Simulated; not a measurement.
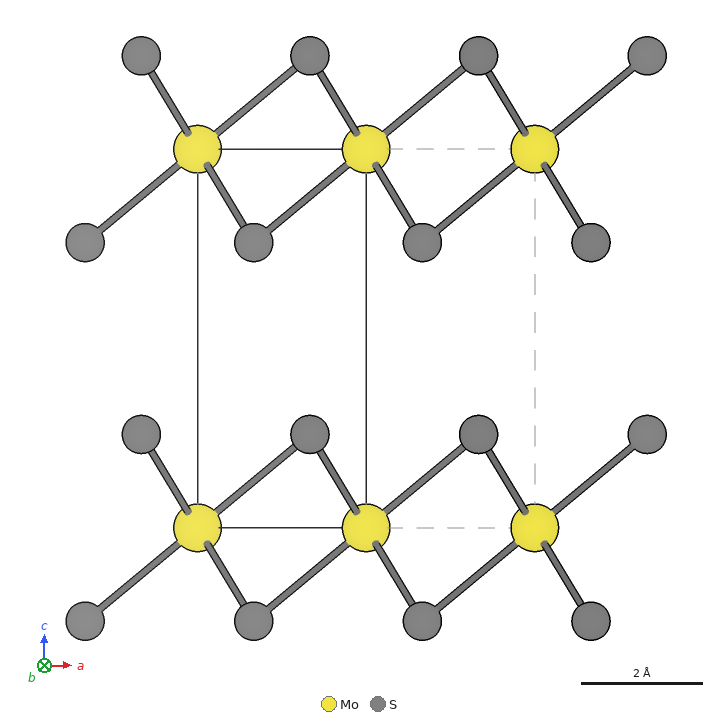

We look at a ball-and-stick model of the crystal along the b axis. Solid lines give the conventional unit cell, repeated here 2×3×1 times. Some atoms of the next cells are drawn as well.

Unit-cell dimensions: a = 3.226 Å, b = 3.226 Å, c = 6.274 Å, α = 90.00°, β = 90.00°, γ = 120.00°.

Bonds shown: Mo–S up to 3.05 Å (cut-off distances).

The composition is MoS2.

Give the coordination environment of Mo.

Answer. Each Mo has six S in a distorted octahedral arrangement at about 2.4 Å. Some metal-metal contacts may not be counted.

What are the neighbours of S?

Answer. Three Mo in a trigonal pyramidal arrangement at about 2.4 Å.

Does the bonding give isolated units, chains, sheets or a framework?

Answer. The contacts within bonding distance build MoS2 layers parallel to (001).

The cell started as a structure listed in the Materials Project. Earlier steps of the study may have refined or changed the cell and positions. An electronic-structure calculation with the program was run on it.

Run time: the r2SCAN single point behind this (3 atoms in its input) took 2 min on one thread of Arm Neoverse V1, with a peak memory of 0.94 GiB. Launch command: `dft run input.yaml --threads 1 --pin off --max-ram 2560MiB --backend cpu --events-out ev --progress --plain --runs-dir out`. The host was shared, and the program was a development build.
